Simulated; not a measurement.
The calculation's input:

```
crystal:
  lattice:
    - [-3.495230475, 6.0539167669, -7.6244027543]
    - [6.99046095, 0.0, -7.6244027543]
    - [-3.495230475, -6.0539167669, -7.6244027543]
  atoms:
    - { symbol: Te, position: [0.0808733191, 0.9109749473, 0.2512057403] }
    - { symbol: Te, position: [0.744961549, 0.0771098942, 0.4139542037] }
    - { symbol: Te, position: [0.4126284109, 0.7437538386, 0.0800287505] }
    - { symbol: Te, position: [0.2466222383, 0.579107059, 0.4105772547] }
    - { symbol: Te, position: [0.9047161856, 0.2451233855, 0.0861493163] }
    - { symbol: Te, position: [0.5773450932, 0.4132035908, 0.2460603354] }
    - { symbol: Te, position: [0.2528143693, 0.0712366855, 0.9119621069] }
    - { symbol: Te, position: [0.9106715717, 0.7470627956, 0.5782619914] }
    - { symbol: Te, position: [0.5806842258, 0.9114600156, 0.7440848443] }
    - { symbol: Te, position: [0.0787604459, 0.4193429965, 0.7381758576] }
    - { symbol: Te, position: [0.7443293377, 0.5843228967, 0.9141787103] }
    - { symbol: Te, position: [0.417863696, 0.2472812093, 0.5776538795] }
    - { symbol: Te, position: [0.2542058762, 0.083791348, 0.4132142203] }
    - { symbol: Te, position: [0.9173717805, 0.2610805256, 0.5778662097] }
    - { symbol: Te, position: [0.5856418141, 0.9180053503, 0.254513367] }
    - { symbol: Te, position: [0.4210823407, 0.7520071644, 0.5848438495] }
    - { symbol: Te, position: [0.0876324065, 0.4199052898, 0.251075936] }
    - { symbol: Te, position: [0.7515722373, 0.587651553, 0.4189542398] }
    - { symbol: Te, position: [0.4176700124, 0.2540257208, 0.0866479093] }
    - { symbol: Te, position: [0.090905691, 0.9130358686, 0.7519381687] }
    - { symbol: Te, position: [0.7463999343, 0.082887828, 0.9261363326] }
    - { symbol: Te, position: [0.2533724693, 0.5842154472, 0.9209975132] }
    - { symbol: Te, position: [0.9172431094, 0.7464114247, 0.0873634935] }
    - { symbol: Te, position: [0.579906314, 0.4205879369, 0.7506705736] }
    - { symbol: Mo, position: [0.3328963602, 0.3306404221, 0.3339857553] }
    - { symbol: Mo, position: [-0.0009552346, 0.5048221171, 0.4933665681] }
    - { symbol: Mo, position: [0.659783605, 0.1655911095, 0.1718491845] }
    - { symbol: Mo, position: [0.497547424, 0.0003867348, 0.4990344027] }
    - { symbol: Mo, position: [0.1640356788, 0.6674088285, 0.1660920983] }
    - { symbol: Mo, position: [0.8341996297, 0.8320005628, 0.3307705048] }
    - { symbol: Mo, position: [0.5007554349, 0.4991265052, -0.0023494501] }
    - { symbol: Mo, position: [0.1813486753, 0.1673369989, 0.6486860243] }
    - { symbol: Mo, position: [0.8194754986, 0.3461022427, 0.8351553177] }
    - { symbol: Mo, position: [0.3385683605, 0.8263005262, 0.832374889] }
    - { symbol: Mo, position: [0.0011237432, -0.0140405162, 0.0114117239] }
    - { symbol: Mo, position: [0.6654382816, 0.6640686865, 0.6674388396] }
    - { symbol: F, position: [0.9983723723, 0.1649530621, 0.8346073401] }
  host:
    lattice:
      - [3.495230475, 0.0, 0.0]
      - [-1.7476152375, 3.0269583834, 0.0]
      - [0.0, 0.0, 7.6244027543]
    atoms:
      - { symbol: Te, position: [0.3333333333, 0.6666666667, 0.7614150883] }
      - { symbol: Te, position: [0.3333333333, 0.6666666667, 0.2385849117] }
      - { symbol: Mo, position: [0.0, 0.0, 0.0] }
total_charge: -1
basis:
  ecutwfc: 420
  xc_grid: 2
kpoints:
  mp_grid: { grid: [2, 2, 2], shift: [0.5, 0.5, 0.5] }
hamiltonian:
  xc: pbe
  dispersion: d3bj
scf:
  occupations: { method: gaussian, width: 0.01 }
output:
  forces: true
  stress: false
  eigenvalues: true
  charged_corrections:
    defect_position: [0.95833333, 0.11458333, 0.80208333]
    epsilon: [[19.8801, 0.0, 0.0], [0.0, 19.8801, 0.0], [0.0, 0.0, 6.5735]]
  write_density: true
  write_potential: true
  elf: true
  volumetric_format: npy
relax:
  adjacent_minimum: "off"
  f_tol: 0.025
  max_steps: 45
```

Launched as:

```sh
dft run input.yaml --threads 4 --pin off --max-ram 10240MiB --backend cpu --events-out ev --progress --plain --runs-dir out
```

The fields are those of the run's last geometry, not of the input's.

Computed without spin polarisation.

These are results of an electronic-structure code, DFT PBE+D3(BJ), scalar-relativistic, plane waves, PAW, not measurements.

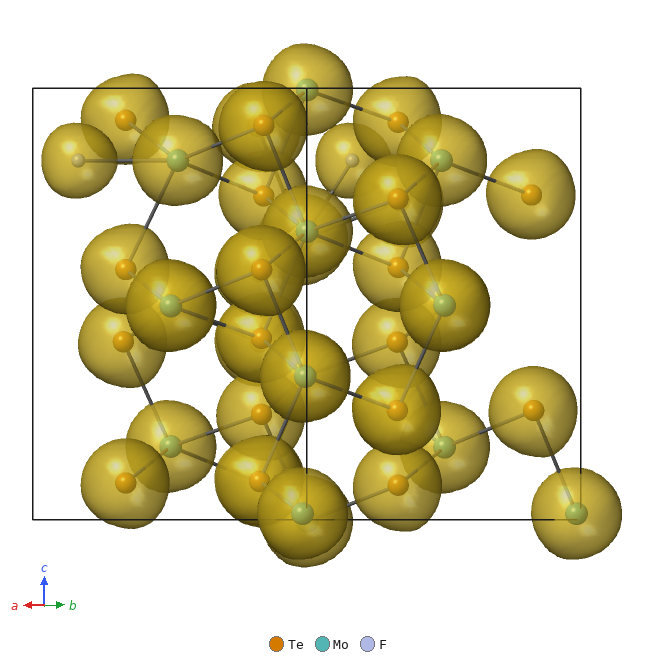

Te$_{24}$Mo$_{12}$F (cell charge −1, with a compensating background) (cell with a defect). Isosurface of the valence pseudo-density at 0.6 e/Å³ (yellow), seen along [110]. Sticks mark near contacts.

### Which contacts does the surface bridge?

At this value the density breaks into separate islands; it holds about 70 % of the electrons treated as valence (semicore included). It bridges none of the near contacts. It is pinched off along the sampled Mo–F (2.20 Å), Te–Mo (2.67 Å), Te–Mo (2.71 Å) and Te–Mo (2.82 Å) contacts. On the grid the lowest density along these lines, outside the cores, is 0.46 e/Å³ (Mo–F, 2.20 Å), 0.48 e/Å³ (Te–Mo, 2.67 Å), 0.45 e/Å³ (Te–Mo, 2.71 Å) and 0.39 e/Å³ (Te–Mo, 2.82 Å).

Time and hardware: the PBE+D3(BJ) relaxation behind this (37 atoms in its input) needed 4.9 min (wall time) on 4 threads of Arm Neoverse V2, with a peak memory of 5.5 GiB. The machine was shared with other jobs. The program was a development build.
